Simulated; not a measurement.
System: Li$_{3}$TaO$_{4}$.

Input file:

```
crystal:
  lattice:
    - [-2.0422644308, 2.0422644308, 4.252959294]
    - [2.0422644308, -2.0422644308, 4.252959294]
    - [2.0422644308, 2.0422644308, -4.252959294]
  atoms:
    - { symbol: Li, position: [0.5, 0.5, 0.0] }
    - { symbol: Li, position: [0.25, 0.75, 0.5] }
    - { symbol: Li, position: [0.75, 0.25, 0.5] }
    - { symbol: Ta, position: [0.0, 0.0, 0.0] }
    - { symbol: O, position: [0.0, 0.5, 0.5] }
    - { symbol: O, position: [0.7742593277, 0.7742593277, 0.0] }
    - { symbol: O, position: [0.5, 0.0, 0.5] }
    - { symbol: O, position: [0.2257406723, 0.2257406723, 0.0] }
basis:
  ecutwfc: 420
kpoints:
  mp_grid: { grid: [10, 10, 10] }
hamiltonian:
  xc: pbesol
scf:
  occupations: { method: gaussian, width: 0.05 }
output:
  forces: true
  stress: true
  eigenvalues: true
  write_density: true
  write_potential: true
  elf: true
  volumetric_format: npy
```

Launched as:

```sh
dft run input.yaml --threads 2 --pin off --max-ram 5120MiB --backend cpu --events-out ev --progress --plain --runs-dir out
```

Below, planes, directions and counts refer to the conventional cell (a = 4.08 Å, b = 4.08 Å, c = 8.51 Å, α = 90.00°, β = 90.00°, γ = 90.00°).

Space group I4/mmm; a structure from a database of computed crystals, not necessarily the ambient phase.

Computed with DFT PBEsol, scalar-relativistic, plane waves, PAW.

What can the converged valence pseudo-density and electron localisation function tell about the bonding?

Ta–O (1.92 Å): the density is about 1.1 e/Å³ at the midpoint; the ELF peaks at about 0.80 in the valence shell of O, 0.6 Å from its nucleus, and drops to about 0.25 between the two atoms; no localised pair shows between them.
Li–O (2.04 Å): ρ is about 0.3 e/Å³ halfway; the ELF peaks at about 0.80 in the valence shell of O, 0.6 Å from its nucleus, and falls to about 0.05 next to Li (an ionic contact with no shared pair).
Ta–O (2.04 Å): the density is about 0.76 e/Å³ at the midpoint; the ELF peaks at about 0.80 in the valence shell of O, 0.6 Å from its nucleus, and drops to about 0.20 between the two atoms: no shared electron pair shows on this line.
Li–O (2.13 Å): ρ is about 0.25 e/Å³ halfway; the ELF peaks at about 0.85 in the valence shell of O, 0.6 Å from its nucleus, and falls to about 0 next to Li: an ionic contact with no shared pair.

Metal or insulator at this level of theory?

It is gapped, with a Kohn–Sham gap of 1.6 eV on the k-point mesh (the band edges may lie off the mesh, which would make the gap smaller).

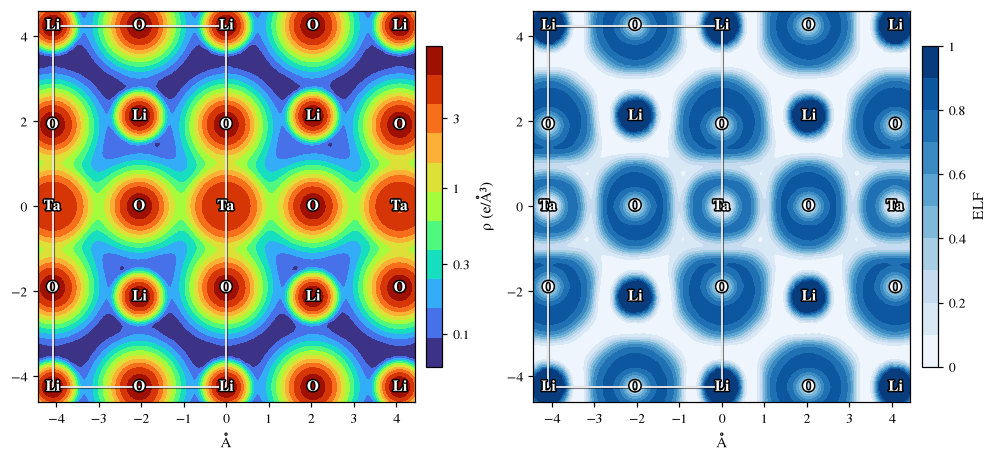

Computed valence pseudo-density and electron localisation function on the (010) plane of the conventional cell, in this order. 

The density is the valence pseudo-density of a PAW calculation; it isn't the true density close to the nuclei.

Time and hardware: a run of the PBEsol single point behind this (8 atoms in its input) took 8 s on 2 threads of Arm Neoverse V2, with a peak memory of 0.47 GiB. The host was shared, and the program was a development build.
